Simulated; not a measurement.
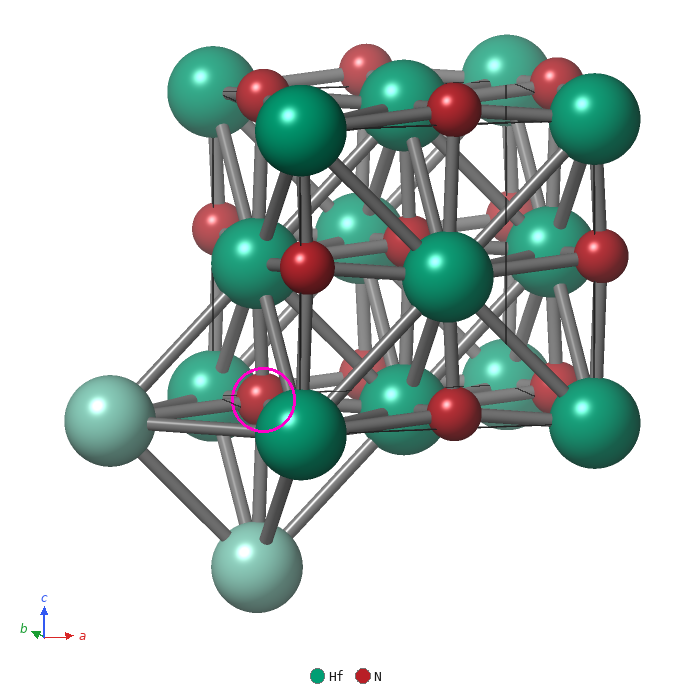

We look at a ball-and-stick model of the crystal slightly off an axis. The lines enclose the drawn cell (a repeat of the simulation cell); boundary atoms appear with their images. The neighbours of the ringed atom that lie outside the box are added in fainter colours.

The lattice constants are a = 4.52 Å, b = 4.52 Å, c = 4.52 Å, α = 90.00°, β = 90.00°, γ = 90.00°.

**Which compound is drawn?**

HfN. The cell holds 4 Hf, 4 N, counting shared atoms by their share.

**If the small displacements are ignored, what structure is it?**

Strictly the space group is Cm (No. 8, within 0.01 Å). It is a distorted form of a face-centred cubic structure, space group Fm-3m (No. 225) within 0.60 Å: rock salt (NaCl type).

The cell started as a structure as deposited in the Crystallography Open Database. The cell was then strained or its atoms displaced on purpose. A calculation with the program used it as input.

At this level of theory the cell isn't at rest (compressed, at 7 GPa and force components up to 2.3 eV/Å), so its distances can differ from those at equilibrium, the more so the softer the solid.

Run time: the PBEsol single point behind this (2 atoms in its input) took 44 s of wall time on one thread of Intel Xeon 6975P-C (Granite Rapids), with a peak memory of 1 GiB. The host was shared, so the time is rough. The program was a development build.
